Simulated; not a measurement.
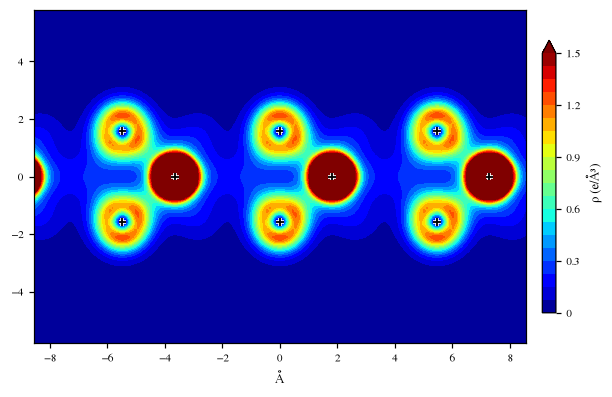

The valence pseudo-density on a plane through atoms (crosses mark nuclei in the plane).

The calculation used DFT PBE+D3(BJ), scalar-relativistic, plane waves, PAW.

Candidates:
A. C, a = 2.46 Å, b = 2.46 Å, c = 3.57 Å, α = 90.00°, β = 90.00°, γ = 120.00°. Space group P6/mmm; a cell that goes back to a database of computed crystals (as listed there, or changed since), not necessarily the ambient phase.
B. WS₂ (slab), a = 9.47 Å, b = 9.47 Å, c = 23.67 Å, α = 90.00°, β = 90.00°, γ = 120.00°. 

Question: Which system is this?

Answer: Candidate B: WS₂ on the (110) plane of the calculation cell, a cut from vacuum to vacuum, which holds S and W. W–S (2.41 Å): ρ at the midpoint is about 0.63 e/Å³.

Timing: of two timed runs behind this (inputs of 2 to 27 atoms), the shorter needed 1.6 s of wall time and the longer 15 s, on 4 to 8 threads of AMD EPYC 7B13 (Zen 3) or AMD EPYC 7R43 (Zen 3). The hosts were shared, and the program was a development build.
